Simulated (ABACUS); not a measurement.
# A series of single points on BaF₂

System: BaF₂ (P6₃/mmc, 6 atoms in the cell).
Method: Kohn-Sham DFT of a periodic cell, r2SCAN, SG15 ONCV 1.2 PBE, no spin polarisation (ABACUS 3.10.1).

The 7 runs differ only in the geometry, by an even scaling of the cell at fixed fractional positions. The structure derives from a Materials Project entry.

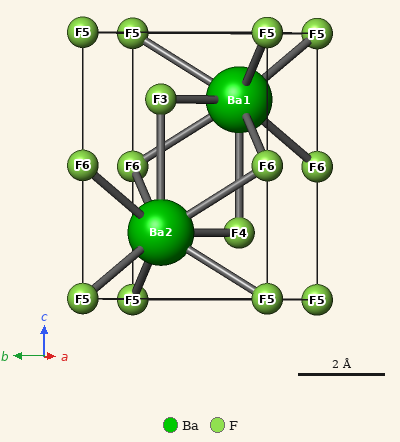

Figure 1. The structure of run 4 (ball-and-stick view of the cell of the calculation, seen at an oblique angle; atoms are numbered from 1 in the order of the input). An atom can appear more than once, as a periodic image.

## Input file of run 4
```python
"""ABACUS run from a structure file: ASE reads it, the script writes STRU, KPT and INPUT."""
import re
import subprocess
from ase.io import read
from ase.units import Bohr

atoms = read("POSCAR")
atoms = atoms[(-atoms.numbers).argsort(kind="stable")]  # ABACUS lists atoms element by element
pseudo = {'Ba': 'Ba_ONCV_PBE-1.2.upf', 'F': 'F_ONCV_PBE-1.2.upf'}
orbital = {}
magmoms = None
kmesh = [4, 4, 3]
params = {
    'suffix': 'BaF2',
    'calculation': 'scf',
    'basis_type': 'pw',
    'pseudo_dir': './',
    'symmetry': 1,
    'dft_functional': 'MGGA_X_R2SCAN+MGGA_C_R2SCAN',
    'ecutwfc': 97,
    'pseudo_rcut': 7,
    'nspin': 1,
    'nbands': 29,
    'ks_solver': 'dav',
    'smearing_method': 'fd',
    'smearing_sigma': 0.00367493,
    'scf_thr': 1e-08,
    'scf_nmax': 100,
    'mixing_type': 'broyden',
    'mixing_beta': 0.7,
    'cal_force': 1,
    'cal_stress': 1,
    'mixing_tau': 1,
    'kpar': 4,
}

symbols = atoms.get_chemical_symbols()
elements = list(dict.fromkeys(symbols))
lines = ["ATOMIC_SPECIES"] + [f"{e} {atoms.get_masses()[symbols.index(e)]:.4f} {pseudo[e]}" for e in elements]
if orbital:
    lines += ["", "NUMERICAL_ORBITAL"] + [orbital[e] for e in elements]
lines += ["", "LATTICE_CONSTANT", f"{1 / Bohr:.10f}", "", "LATTICE_VECTORS"]
lines += [" ".join(f"{x:.10f}" for x in v) for v in atoms.cell]
lines += ["", "ATOMIC_POSITIONS", "Direct"]
for e in elements:
    lines += ["", e, "0.0", str(symbols.count(e))]
    for i, p in enumerate(atoms.get_scaled_positions(wrap=False)):
        if symbols[i] == e:
            mag = "" if magmoms is None else " mag " + " ".join(str(x) for x in (magmoms[i] if isinstance(magmoms[i], list) else [magmoms[i]]))
            lines.append(" ".join(f"{x:.10f}" for x in p) + " 1 1 1" + mag)
open("STRU", "w").write("\n".join(lines) + "\n")
open("KPT", "w").write("K_POINTS\n0\nGamma\n%d %d %d 0 0 0\n" % tuple(kmesh))
open("INPUT", "w").write("INPUT_PARAMETERS\n" + "".join(f"{k:<20s}{v}\n" for k, v in params.items()))

done = subprocess.run(['mpirun', '-np', '4', 'abacus'])
if done.returncode:
    raise SystemExit(done.returncode)
log = open("OUT.BaF2/running_scf.log").read()
print("final energy (eV):", re.findall(r"FINAL_ETOT_IS (\S+)", log))
```

## File POSCAR of run 4
```
BaF2
1.0
    4.4553904660      0.0000000000      0.0000000000
   -2.2276952330      3.8584813274      0.0000000000
    0.0000000000      0.0000000000      6.2166700000
Ba F
2 4
Direct
    0.6666666667      0.3333333333      0.7500000000
    0.3333333333      0.6666666667      0.2500000000
    0.3333333333      0.6666666667      0.7500000000
    0.6666666667      0.3333333333      0.2500000000
    0.0000000000      0.0000000000      0.0000000000
    0.0000000000      0.0000000000      0.5000000000
```

## File INPUT of run 4
```
INPUT_PARAMETERS
suffix              BaF2
calculation         scf
basis_type          pw
pseudo_dir          ./
symmetry            1
dft_functional      MGGA_X_R2SCAN+MGGA_C_R2SCAN
ecutwfc             97
pseudo_rcut         7
nspin               1
nbands              29
ks_solver           dav
smearing_method     fd
smearing_sigma      0.00367493
scf_thr             1e-08
scf_nmax            100
mixing_type         broyden
mixing_beta         0.7
cal_force           1
cal_stress          1
mixing_tau          1
kpar                4
```

## File STRU of run 4
```
ATOMIC_SPECIES
Ba 137.3270 Ba_ONCV_PBE-1.2.upf
F 18.9984 F_ONCV_PBE-1.2.upf

LATTICE_CONSTANT
1.8897261258

LATTICE_VECTORS
4.4553904660 0.0000000000 0.0000000000
-2.2276952330 3.8584813274 0.0000000000
0.0000000000 0.0000000000 6.2166700000

ATOMIC_POSITIONS
Direct

Ba
0.0
2
0.6666666667 0.3333333333 0.7500000000 1 1 1
0.3333333333 0.6666666667 0.2500000000 1 1 1

F
0.0
4
0.3333333333 0.6666666667 0.7500000000 1 1 1
0.6666666667 0.3333333333 0.2500000000 1 1 1
0.0000000000 0.0000000000 0.0000000000 1 1 1
0.0000000000 0.0000000000 0.5000000000 1 1 1
```

## File KPT of run 4
```
K_POINTS
0
Gamma
4 4 3 0 0 0
```

Command:
```bash
OMP_NUM_THREADS=1 python run_abacus.py > log
```

Lattice vectors (Å) and fractional positions of run 4:
```
   4.455390    0.000000    0.000000
  -2.227695    3.858481    0.000000
   0.000000    0.000000    6.216670
Ba  0.666667  0.333333  0.750000
Ba  0.333333  0.666667  0.250000
F   0.333333  0.666667  0.750000
F   0.666667  0.333333  0.250000
F   0.000000  0.000000  0.000000
F   0.000000  0.000000  0.500000
```

Run 6 differs from it as follows:
```diff
-    4.4553904660      0.0000000000      0.0000000000
-   -2.2276952330      3.8584813274      0.0000000000
-    0.0000000000      0.0000000000      6.2166700000
+    4.5140207483      0.0000000000      0.0000000000
+   -2.2570103742      3.9092566413      0.0000000000
+    0.0000000000      0.0000000000      6.2984776709
-4.4553904660 0.0000000000 0.0000000000
--2.2276952330 3.8584813274 0.0000000000
-0.0000000000 0.0000000000 6.2166700000
+4.5140207483 0.0000000000 0.0000000000
+-2.2570103742 3.9092566413 0.0000000000
+0.0000000000 0.0000000000 6.2984776709
```

## Results, with one run withheld

```tsv
run	volume per atom (Å³)	free energy per atom, from the lowest run given (meV)	pressure (GPa)	gap on the mesh (eV)
1	16.743	0.00	0.50	7.12
2	17.099	0.51	−1.00	6.99
3	17.456	4.17	−2.32	6.86
4	17.812	10.61	−3.50	6.74
5	18.168	19.51	−4.54	6.62
6	18.524	?	?	?
7	18.881	43.60	−6.28	6.38
```

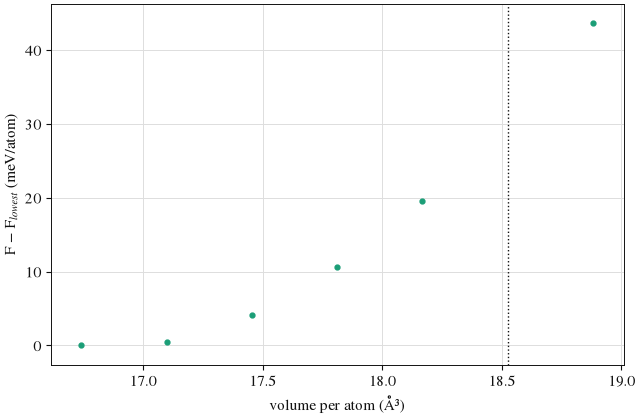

Figure 2. Free energy per atom of the runs given; the dotted line marks run 6.

Estimate the energy of run 6 from the others.

A cubic polynomial in V^(−2/3) (the Birch–Murnaghan form), fitted to the 6 runs given, misses them by under 0.01 meV per atom. With x = V^(−2/3) − 0.14740 Å⁻², it reads F = 7.7445 − 3394.4 x + 3.5761e+05 x² + 1.0222e+06 x³ (meV per atom). At run 6 it gives 30.58 meV per atom, and the run itself gives 30.59. The slope of the fit gives a pressure −dF/dV of −5.43 GPa there, and the run prints −5.46 GPa. The fit has its minimum at 16.866 Å³ per atom, where V d²F/dV² gives 72.6 GPa. Cell shape and fractional positions are held, so this is the stiffness under even scaling; the relaxed bulk modulus wasn't computed. The gap on the mesh goes, without turning, from 7.12 eV in run 1 to 6.38 eV in run 7; run 6 has 6.50 eV. These are gaps of this functional on this mesh, which can miss the band edges; they aren't the measured gap.

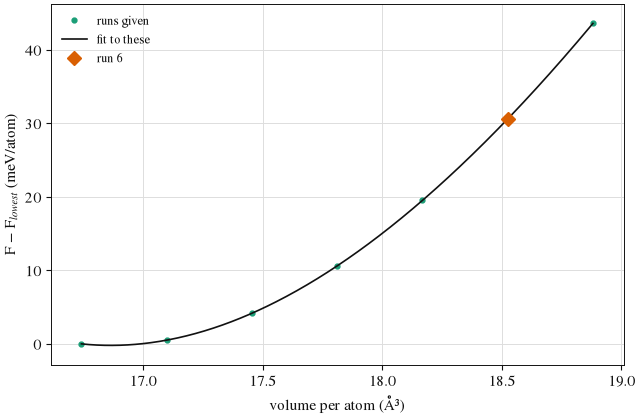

Figure 3. The fit and the withheld run.

## Some lines of the output (run 6)
```
[...]
       total electron number of element F = 28
 E_Fermi        0.3845003054         5.2313950363
 E_Fermi        0.5621813053         7.6488690613
 E_Fermi        0.3847381004         5.2346304030
 E_Fermi        0.6929770089         9.4284359037
 E_Fermi        0.6947750823         9.4528999476
 E_Fermi        0.6949914609         9.4558439293
 E_Fermi        0.6950085447         9.4560763663
 E_KS(sigma->0) -295.2685815588      -4017.3351495774
 E_Fermi        0.6950491621         9.4566289949
 final etot is -4017.3351496 eV
 EFERMI = 9.4566289949 eV
 TOTAL-PRESSURE: -54.625284 KBAR
 !FINAL_ETOT_IS -4017.3351495774099931 eV
```

Time and hardware: 7 timed runs behind this (r2SCAN equation of state; inputs of 6 atoms) needed 37 to 41 s of wall time each (median 39 s), on 4 MPI ranks of Intel Xeon 6975P-C (Granite Rapids). The hosts were shared with other jobs, which can slow a run.
